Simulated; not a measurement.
## Two runs on CsCl

System: CsCl (Pm-3m, 2 atoms in the cell).
Method of the first run: DFT, PBEsol, plane waves, PAW, no spin polarisation.

The structure derives from an entry of the Crystallography Open Database. Text and figures count atoms from 1; the logs count them from 0 in places.

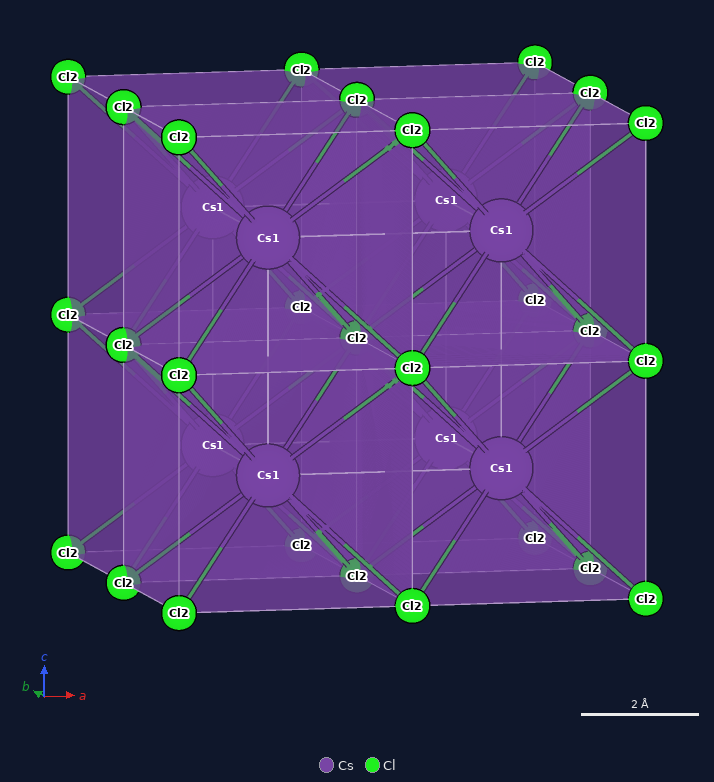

The input geometry (polyhedral view of the cell of the calculation, seen slightly off an axis; polyhedra are completed across the faces of the cell; atoms are numbered from 1 in the order of the input).

The input, the first run:
```yaml
crystal:
  lattice:
    - [4.123, 0.0, 0.0]
    - [0.0, 4.123, 0.0]
    - [0.0, 0.0, 4.123]
  atoms:
    - { symbol: Cs, position: [0.0, 0.0, 0.0] }
    - { symbol: Cl, position: [0.5, 0.5, 0.5] }
kpoints:
  mp_grid: { grid: [6, 6, 6] }
scf:
  occupations: { method: fermi_dirac, width: 0.005 }
hamiltonian:
  xc: pbesol
  pseudopotentials: { kind: paw }
relax:
  f_tol: 0.002
  max_steps: 80
  cell: {}
output:
  forces: true
  stress: true
```

Command:
```bash
dft run input.yaml --threads 1 --pin off --max-ram 3072MiB --backend cpu --events-out ev --progress --plain --runs-dir out
```

Hardware: 1 thread of Arm Neoverse V1, 24 GiB of memory available, shared host.

Output, shortened to warnings, some set-up lines, iterations and results (the first run):
```
Basis set: ecut = 420 eV, 1357 PW (Γ), exchange–correlation on 60×60×60 points (8 copies of the dense FFT grid, shifted against one another)
Symmetry: 48 space group operations
k-points: 20 of 216
Initial density: superposition of atomic densities (neutral atoms: chi_scale 0, normalization atom), corrected by the library's trained network
[...]
SCF iter   1: F=—  HF=-6650.519000 eV  |F-HF|=—  |Δ(HF+E_count)|=         —  Δρ=3.30e-3  dr2=1.25e-2  ethr=1.77e-3  ⟨swp⟩=8.0  Hψ=1683  notcnv=0
SCF iter   2: F=—  HF=-6650.515996 eV  |F-HF|=—  |Δ(HF+E_count)|=   3.00e-3  Δρ=1.10e-3  dr2=6.30e-4  ethr=7.84e-5  ⟨swp⟩=2.4  Hψ=633  notcnv=0
SCF iter   3: F=—  HF=-6650.515971 eV  |F-HF|=—  |Δ(HF+E_count)|=   2.52e-5  Δρ=4.85e-4  dr2=1.22e-4  ethr=3.94e-6  ⟨swp⟩=2.1  Hψ=421  notcnv=0
SCF iter   4: F=—  HF=-6650.516027 eV  |F-HF|=—  |Δ(HF+E_count)|=   5.59e-5  Δρ=1.11e-4  dr2=6.35e-6  ethr=7.62e-7  ⟨swp⟩=3.0  Hψ=460  notcnv=0
SCF iter   5: F=—  HF=-6650.516032 eV  |F-HF|=—  |Δ(HF+E_count)|=   5.16e-6  Δρ=1.28e-5  dr2=7.75e-8  ethr=3.97e-8  ⟨swp⟩=2.5  Hψ=410  notcnv=0
[... 17 lines ...]
SCF iter   3: F=—  HF=-6650.521993 eV  |F-HF|=—  |Δ(HF+E_count)|=   2.06e-8  Δρ=1.45e-6  dr2=1.95e-9  ethr=9.93e-11  ⟨swp⟩=2.1  Hψ=362  notcnv=0
SCF iter   4: F=—  HF=-6650.521993 eV  |F-HF|=—  |Δ(HF+E_count)|=  6.91e-11  Δρ=3.56e-7  dr2=6.64e-11  ethr=1.22e-11  ⟨swp⟩=2.0  Hψ=382  notcnv=0
SCF iter   5: F=-6650.521993 eV  HF=-6650.521993 eV  |F-HF|=6.37e-12  |Δ(HF+E_count)|=  6.82e-11  Δρ=9.43e-8  dr2=4.65e-12  ethr=1.00e-12  ⟨swp⟩=5.5  Hψ=976  notcnv=0
SCF 4 converged in 5 iterations: F = -6650.521993 eV  dr2 = 4.65e-12
relax step   4: F+E_penalty+E_count = -6650.52199300 eV  Δ(F+E_penalty+E_count) = +9.251e-6 eV  max|allowed force component| = 8.053e-31 eV/Å  Δτ_max = 0.0000 Å  P = +0.040 …
basis re-selected at this cell: Δ(F+E_penalty+E_count) = +9.251e-6 eV, ΔP = +0.000 GPa vs the last step (what re-selecting the basis moved, of the pressure what is left beyond the Pulay correction that the steps carried, after the strain that the cell walked since its last selection, with what the …
SCF converged after 5 iterations
Free energy (F): -6650.521993 eV
Harris-Foulkes:  -6650.521993 eV  (|F-HF|=6.37e-12)
Internal energy: -6650.521993 eV  (E = F + TS)
E sigma→0 (E₀):  -6650.521993 eV
Fermi energy:    5.900167 eV
--- Per-component energies (eV) ---
  E_band       = -49.536730
  E_kinetic    = 304.307681
  E_local      = -409.792769  (includes V_loc(G=0)·N_el)
  E_nonlocal   = 60.091860
  E_hartree    = 131.979494
  E_xc         = -279.823946
  E_vxc        = -249.065952  (∫ρ·V_xc dr)
  E_paw        = -5625.317597  (= ΣΔE_a)
  E_vpaw       = -19.036618  (= ΣTr[D̂ρ^β])
  E_aug_tail   = 0.000092  (compensation charges beyond the density's cutoff)
  E_ewald      = -832.189400
  E_core_change = 0.222592  (= ΣΔE_core)
  E_smearing   = -0.000000  (= −TS)
  E_closure    = 0.000000  (closes the sum)
  Σ components = -6650.521993   (vs F -6650.521993, Δ=0.00e0)
--- Forces (eV/Å), atoms counted from 1 ---
  atom   1  Cs    -0.00000000    -0.00000000    -0.00000000
  atom   2  Cl     0.00000000    -0.00000000     0.00000000
  max |Σ_I F_I| component: 1.54e-30 eV/Å
--- Stress (GPa, compression-positive) ---
        0.039868       0.000000      -0.000000
        0.000000       0.039868       0.000000
       -0.000000       0.000000       0.039868
  P = ⅓ Tr σ = 0.0399 GPa (0.399 kbar)
--- Relaxed structure (3 steps of the walk, 3 accepted, 1 SCFs on fresh bases) ---
  F+E_penalty+E_count = -6650.52199300 eV   max|allowed force component| = 8.053e-31 eV/Å   (the final SCF, on the basis selected at the relaxed cell)
  cell:  # Å, volume = 67.1885 Å³
    - [4.065352741895459, 1.1515456125815347e-33, -1.925929944387236e-34]
    - [1.023150282955719e-33, 4.065352741895459, 4.81482486096809e-34]
    - [-1.925929944387236e-34, 4.81482486096809e-34, 4.065352741895459]
  atoms:
    - { symbol: Cs, position: [-1.7516947105145736e-35, -6.0822733005398995e-37, -4.86581864033633e-37] }
    - { symbol: Cl, position: [0.5, 0.5, 0.5] }
```

For the second run the input was changed thus:
```diff
-  occupations: { method: fermi_dirac, width: 0.005 }
+  occupations: { method: fixed }
+  initial_density: { chi_scale: 0.0 }
+basis:
+  ecutwfc: "600 eV"
```

How does the second run compare with the first run?

The free energy of the second run is 0.16 meV per atom lower, the joint effect of these numerical settings. The number of SCF iterations is the same. On the same kind of shared host the second run took about 1.4 times as long.

Output, shortened to warnings, some set-up lines, iterations and results (the second run):
```
Basis set: ecut = 600 eV, 2325 PW (Γ), exchange–correlation on 72×72×72 points (8 copies of the dense FFT grid, shifted against one another)
Symmetry: 48 space group operations
k-points: 20 of 216
Initial density: superposition of atomic densities (chi_scale 0, normalization cell)
[...]
SCF iter   1: F=—  HF=-6650.852252 eV  |F-HF|=—  |Δ(HF+E_count)|=         —  Δρ=2.16e-2  dr2=9.36e-1  ethr=3.10e-3  ⟨swp⟩=5.5  Hψ=1311  notcnv=0  defer=31
SCF iter   2: F=—  HF=-6650.530914 eV  |F-HF|=—  |Δ(HF+E_count)|=   3.21e-1  Δρ=1.18e-2  dr2=8.33e-2  ethr=3.10e-3  ⟨swp⟩=3.0  Hψ=633  notcnv=0  defer=31
SCF iter   3: F=—  HF=-6650.515382 eV  |F-HF|=—  |Δ(HF+E_count)|=   1.55e-2  Δρ=4.01e-3  dr2=1.22e-2  ethr=5.21e-4  ⟨swp⟩=2.5  Hψ=530  notcnv=0  defer=36
SCF iter   4: F=—  HF=-6650.516208 eV  |F-HF|=—  |Δ(HF+E_count)|=   8.25e-4  Δρ=5.50e-4  dr2=1.71e-4  ethr=7.63e-5  ⟨swp⟩=3.2  Hψ=431  notcnv=0  defer=36
SCF iter   5: F=—  HF=-6650.516341 eV  |F-HF|=—  |Δ(HF+E_count)|=   1.34e-4  Δρ=1.04e-4  dr2=4.68e-6  ethr=1.07e-6  ⟨swp⟩=2.2  Hψ=414  notcnv=0  defer=36
[... 17 lines ...]
SCF iter   2: F=—  HF=-6650.522314 eV  |F-HF|=—  |Δ(HF+E_count)|=   1.57e-6  Δρ=5.66e-6  dr2=1.14e-8  ethr=2.90e-10  ⟨swp⟩=2.8  Hψ=446  notcnv=0  defer=29
SCF iter   3: F=—  HF=-6650.522314 eV  |F-HF|=—  |Δ(HF+E_count)|=   3.59e-8  Δρ=5.06e-7  dr2=1.57e-10  ethr=7.10e-11  ⟨swp⟩=2.0  Hψ=380  notcnv=0  defer=29
SCF iter   4: F=-6650.522314 eV  HF=-6650.522314 eV  |F-HF|=5.46e-12  |Δ(HF+E_count)|=  2.35e-10  Δρ=9.77e-8  dr2=6.49e-12  ethr=1.00e-12  ⟨swp⟩=5.9  Hψ=1041  notcnv=0
SCF 4 converged in 4 iterations: F = -6650.522314 eV  dr2 = 6.49e-12
relax step   4: F+E_penalty+E_count = -6650.52231433 eV  Δ(F+E_penalty+E_count) = +5.489e-6 eV  max|allowed force component| = 1.578e-30 eV/Å  Δτ_max = 0.0000 Å  P = +0.040 …
basis re-selected at this cell: Δ(F+E_penalty+E_count) = +5.489e-6 eV, ΔP = +0.000 GPa vs the last step (what re-selecting the basis moved, of the pressure what is left beyond the Pulay correction that the steps carried, after the strain that the cell walked since its last selection, with what the …
SCF converged after 4 iterations
Free energy (F): -6650.522314 eV
Harris-Foulkes:  -6650.522314 eV  (|F-HF|=5.46e-12)
Internal energy: -6650.522314 eV  (E = F + TS)
E sigma→0 (E₀):  -6650.522314 eV
Fermi energy:    3.287265 eV
--- Per-component energies (eV) ---
  E_band       = -49.533817
  E_kinetic    = 304.307422
  E_local      = -409.789709  (includes V_loc(G=0)·N_el)
  E_nonlocal   = 60.095668
  E_hartree    = 131.978358
  E_xc         = -279.822621
  E_vxc        = -249.065033  (∫ρ·V_xc dr)
  E_paw        = -5625.319520  (= ΣΔE_a)
  E_vpaw       = -19.038865  (= ΣTr[D̂ρ^β])
  E_aug_tail   = 0.000020  (compensation charges beyond the density's cutoff)
  E_ewald      = -832.194524
  E_core_change = 0.222592  (= ΣΔE_core)
  E_smearing   = -0.000000  (= −TS)
  E_closure    = -0.000000  (closes the sum)
  Σ components = -6650.522314   (vs F -6650.522314, Δ=0.00e0)
--- Forces (eV/Å), atoms counted from 1 ---
  atom   1  Cs     0.00000000     0.00000000     0.00000000
  atom   2  Cl    -0.00000000     0.00000000     0.00000000
  max |Σ_I F_I| component: 3.16e-30 eV/Å
--- Stress (GPa, compression-positive) ---
        0.039958      -0.000000      -0.000000
       -0.000000       0.039958       0.000000
       -0.000000       0.000000       0.039958
  P = ⅓ Tr σ = 0.0400 GPa (0.400 kbar)
--- Relaxed structure (3 steps of the walk, 3 accepted, 1 SCFs on fresh bases) ---
  F+E_penalty+E_count = -6650.52231433 eV   max|allowed force component| = 1.578e-30 eV/Å   (the final SCF, on the basis selected at the relaxed cell)
  cell:  # Å, volume = 67.1872 Å³
    - [4.0653277098851435, 2.6280919032784154e-33, 1.6049416203226964e-34]
    - [2.114510584775153e-33, 4.0653277098851435, -3.209883240645393e-35]
    - [1.6049416203226964e-34, -3.209883240645393e-35, 4.0653277098851435]
  atoms:
    - { symbol: Cs, position: [-1.3624292192552287e-35, -2.5545547861247963e-36, -4.8658186398937875e-37] }
    - { symbol: Cl, position: [0.5, 0.5, 0.5] }
```

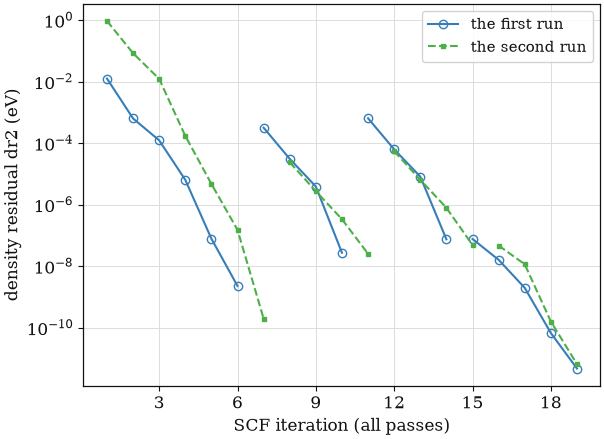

Convergence of the two runs: density residual dr2 against the SCF iteration. A break in a curve parts two SCF passes. The first run takes 19 iterations in all, and the second run takes 19.

The two runs side by side:

```tsv
quantity	the first run	the second run
outcome	converged	converged
free energy per atom (eV)	−3325.2610	−3325.2612
pressure (GPa)	0.04	0.04
largest force (eV/Å)	0.000	0.000
SCF iterations	19	19
irreducible k-points	20	20
wall time (shared host)	4.4 s	6.2 s
```
